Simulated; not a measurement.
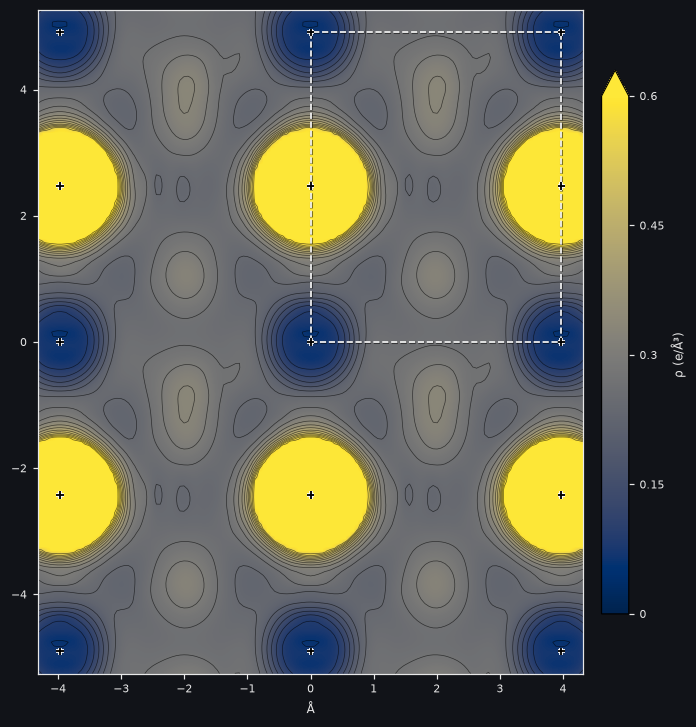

The valence electron density on a plane through atoms (crosses mark nuclei in the plane).

Theory: DFT PBEsol, scalar-relativistic, plane waves, PAW.

Candidates:
A. Si (slab), a = 3.84 Å, b = 3.84 Å, c = 24.06 Å, α = 90.00°, β = 90.00°, γ = 120.00°. Relaxed with some atoms or directions held in place (force components of up to 0.8 eV/Å remain).
B. AlNi2, a = 3.97 Å, b = 3.97 Å, c = 4.90 Å, α = 90.00°, β = 90.00°, γ = 120.00°. Space group P-3m1; a cell that goes back to a database of computed crystals (as listed there, or changed since), not necessarily the ambient phase; computed without spin polarisation.
C. CdTe, a = 4.58 Å, b = 4.58 Å, c = 7.52 Å, α = 90.00°, β = 90.00°, γ = 120.00°. Space group P6₃mc; a cell that goes back to a database of computed crystals (as listed there, or changed since), not necessarily the ambient phase.

### Which candidate gave the map?

Candidate B: AlNi2 on the (010) plane of the conventional cell, which holds Al and Ni. Al–Ni (2.43 Å): the density is about 0.31 e/Å³ at the midpoint. Al–Ni (2.48 Å): ρ is about 0.3 e/Å³ halfway.

Timing: 3 timed runs behind this (inputs of 4 to 6 atoms) took 16 s to 2 min of wall time each, on 1 to 4 threads of various AMD EPYC and Intel Xeon processors. The hosts were shared, so the times are rough. The program was a development build.
